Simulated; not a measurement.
System: Zr₂Rh, space group I4/mcm (No. 140).

Structure:
```
CELL_PARAMETERS angstrom
-3.24640 3.24640 2.82546
3.24640 -3.24640 2.82546
3.24640 3.24640 -2.82546
ATOMIC_POSITIONS crystal
Zr 0.66679 0.16679 0.83359
Zr 0.16679 0.33321 0.50000
Zr 0.33321 0.83321 0.16641
Zr 0.83321 0.66679 0.50000
Rh 0.25000 0.25000 0.00000
Rh 0.75000 0.75000 0.00000
```

One of the inputs:
```
crystal:
  lattice:
    - [-3.248, 3.248, 2.8025]
    - [3.248, -3.248, 2.8025]
    - [3.248, 3.248, -2.8025]
  atoms:
    - { symbol: Zr, position: [0.6667, 0.1667, 0.8334] }
    - { symbol: Zr, position: [0.1667, 0.3333, 0.5] }
    - { symbol: Zr, position: [0.3333, 0.8333, 0.1666] }
    - { symbol: Zr, position: [0.8333, 0.6667, 0.5] }
    - { symbol: Rh, position: [0.25, 0.25, 0.0] }
    - { symbol: Rh, position: [0.75, 0.75, 0.0] }
basis:
  ecutwfc: 500
kpoints:
  mp_grid: { grid: [8, 8, 8] }
hamiltonian:
  xc: r2scan
scf:
  occupations: { method: gaussian, width: 0.1 }
output:
  forces: true
  stress: true
  eigenvalues: true
  write_density: true
  write_potential: true
  elf: true
  volumetric_format: npy
relax:
  adjacent_minimum: "off"
  f_tol: 0.005
  max_steps: 80
  cell: { stress_tol: 0.05 }
```

Run as:
```bash
dft run input.yaml --threads 1 --pin off --max-ram 2560MiB --backend cpu --events-out ev --progress --plain --runs-dir out
```

Calculation: third-order Birch-Murnaghan fit to density functional energies at scaled volumes of the given relaxed cell, shape and atoms relaxed at each volume (as far as symmetry leaves them free); energies count from the fitted minimum; plane waves with PAW datasets, Γ-centred k mesh. Level: r2SCAN, no spin polarisation.

```csv
setting,value
wave cutoff,500 eV
k mesh,8×8×8
occupations,Gaussian
smearing width,0.1 eV
```

What does the calculation give for the energy above the minimum and pressure against volume? The volume takes the values 17.470, 18.065, 18.661, 19.256, 19.852, 20.448, 21.043, 21.837 Å³/atom.

A third-order Birch–Murnaghan fit gives V0 = 19.86 Å³/atom, B0 = 121 GPa and B′ = 4.6. The energy above the minimum is 138.1 meV/atom at volume 17.470 Å³/atom and 62.5 meV/atom at 21.837 Å³/atom; the lowest computed point is at volume 19.852 Å³/atom (0.4 meV/atom). The pressure falls from 21.06 GPa at volume 17.470 Å³/atom to −9.70 GPa at 21.837 Å³/atom, and changes sign near 19.85 Å³/atom. The solid is metallic at every point.

```json
{"volume (Å³/atom)": "17.470", "energy above the minimum (meV/atom)": "138.1", "pressure (GPa)": "21.06"}
{"volume (Å³/atom)": "18.065", "energy above the minimum (meV/atom)": "72.9", "pressure (GPa)": "14.34"}
{"volume (Å³/atom)": "18.661", "energy above the minimum (meV/atom)": "30.6", "pressure (GPa)": "8.68"}
{"volume (Å³/atom)": "19.256", "energy above the minimum (meV/atom)": "7.4", "pressure (GPa)": "3.94"}
{"volume (Å³/atom)": "19.852", "energy above the minimum (meV/atom)": "0.4", "pressure (GPa)": "0.01"}
{"volume (Å³/atom)": "20.448", "energy above the minimum (meV/atom)": "6.3", "pressure (GPa)": "-3.17"}
{"volume (Å³/atom)": "21.043", "energy above the minimum (meV/atom)": "23.3", "pressure (GPa)": "-6.14"}
{"volume (Å³/atom)": "21.837", "energy above the minimum (meV/atom)": "62.5", "pressure (GPa)": "-9.70"}
```

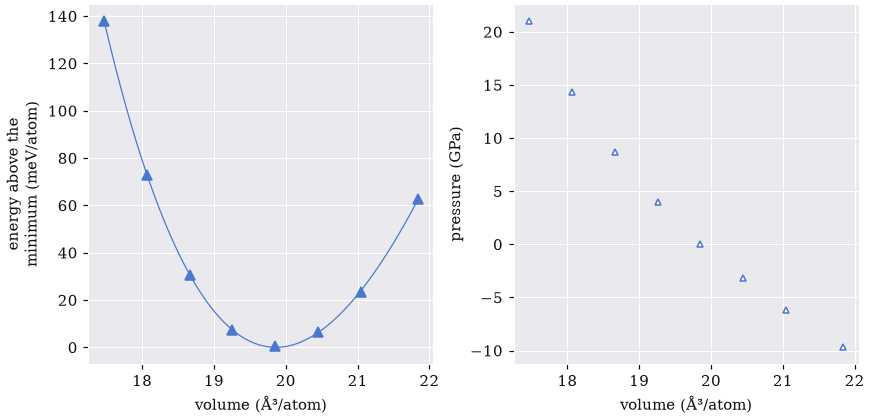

Wall times with 6 atoms in the input, where recorded: r2SCAN fixed-volume relaxation (7 runs), 2.3 to 3.2 min each; r2SCAN cell relaxation, 3.8 min. They ran on one thread of Arm Neoverse V2. The times give a sense of scale, and aren't a controlled comparison. The hosts were shared, so the times are rough. The program was a development build.
